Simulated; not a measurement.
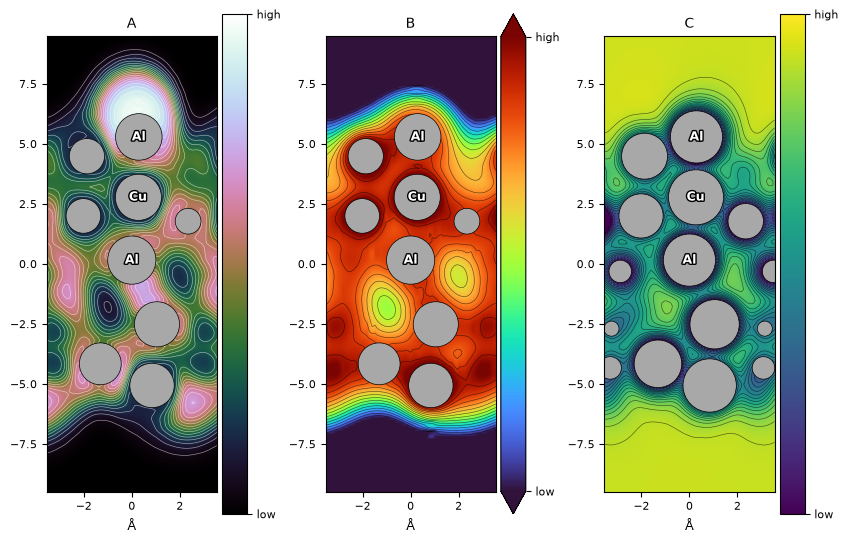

AlCu (slab): 3 fields on the (11̄0) plane of the calculation cell, a cut from vacuum to vacuum, with unlabelled colour scales. Grey discs cover the atomic cores.

Computed without spin polarisation.

The calculation used DFT PBE, scalar-relativistic, plane waves, PAW.

**Which field does each panel show? The fields are: electron localisation function, electrostatic potential energy of an electron and valence pseudo-density.**

Panel A: electron localisation function. Panel B: valence pseudo-density. Panel C: electrostatic potential energy of an electron (low next to the atoms, rising into the space between them).

Timing: the PBE relaxation behind this (20 atoms in its input) took 18 min (wall time) on 2 threads of Intel Xeon at 2.6 GHz (Ice Lake), with a peak memory of 2.4 GiB. The host was shared, and the program was a development build.
